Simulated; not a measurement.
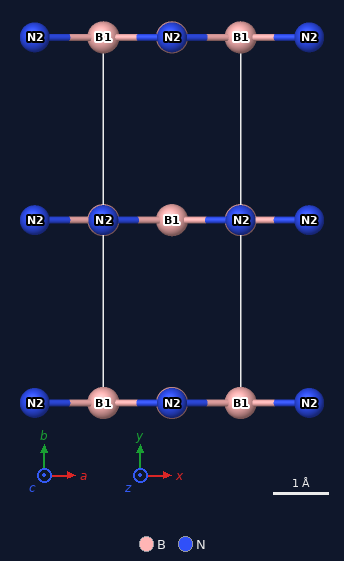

A crystal of BN (Fmm2): the cell is strained along x and oppositely along y, with the atoms kept at their fractional coordinates. x, y and z are the Cartesian axes of the input. The picture shows the reference cell. Style: ball-and-stick. Shown: the conventional cell (4 times the calculation's cell), repeated 1 × 1 × 1 with one cell outlined, along the c axis. Lengths and directions refer to the drawn axes.

Computed with DFT PBE+D3(BJ), scalar-relativistic, plane waves, PAW. (plane-wave cutoff 420 eV; k-point mesh 12 × 12 × 12; occupations gaussian; smearing width 0.05 eV; no spin polarisation). Energies (free energies at the smearing named) are counted from the relaxed crystal.

Input
```yaml
crystal:
  lattice:
    - [0.0, 3.3394821895, 2.1688319106]
    - [1.2538424675, 0.0, 2.1688319106]
    - [1.2538424675, 3.3394821895, 0.0]
  atoms:
    - { symbol: B, position: [0.0001068737, 0.0001068737, 0.9998931263] }
    - { symbol: "N", position: [0.6665931163, 0.6665931163, 0.3334068837] }
basis:
  ecutwfc: 420
kpoints:
  mp_grid: { grid: [12, 12, 12] }
hamiltonian:
  xc: pbe
  dispersion: d3bj
scf:
  occupations: { method: gaussian, width: 0.05 }
output:
  forces: true
  stress: true
  eigenvalues: true
  write_density: true
  write_potential: true
  elf: true
  volumetric_format: npy
```

Run as
```bash
dft run input.yaml --threads 1 --pin off --max-ram 2560MiB --backend cpu --events-out ev --progress --plain --runs-dir out
```

> Give the energy at each point (the strain: −0.040, −0.030, −0.020, −0.010, 0.000, 0.010, 0.020, 0.030, 0.035, 0.040).

| strain | E − E(ref) (meV/atom) |
| --- | --- |
| −0.040 | 46.0 |
| −0.030 | 25.4 |
| −0.020 | 11.0 |
| −0.010 | 2.7 |
| 0.000 | 0.0 |
| 0.010 | 2.6 |
| 0.020 | 10.1 |
| 0.030 | 22.3 |
| 0.035 | 30.1 |
| 0.040 | 38.9 |

The lowest computed point lies at the strain 0.00 (0.0 meV/atom). The end points stand at 46.0 meV/atom (−0.04) and 38.9 meV/atom (0.04). The curvature at zero strain, (1/V) d²E/dε², is about 930 GPa; it is C₁₁ + C₂₂ − 2C₁₂ with clamped ions. The distortion keeps the space group Fmm2. At the strain −0.04 the cell of the drawing goes a 2.508 → 2.407 Å, b 6.679 → 6.946 Å.

The computed profile:

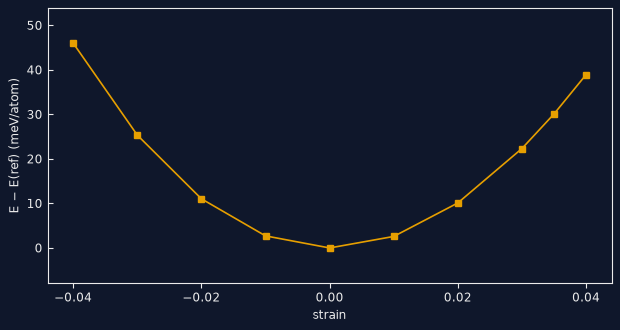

Timing: 10 of the runs behind this (PBE+D3(BJ) single point; inputs of 2 atoms) took 4.9 to 6.3 s of wall time each (median 5.3 s), on one thread of Intel Xeon Platinum 8259CL (Skylake/Cascade Lake). The hosts were shared, and the program was a development build.
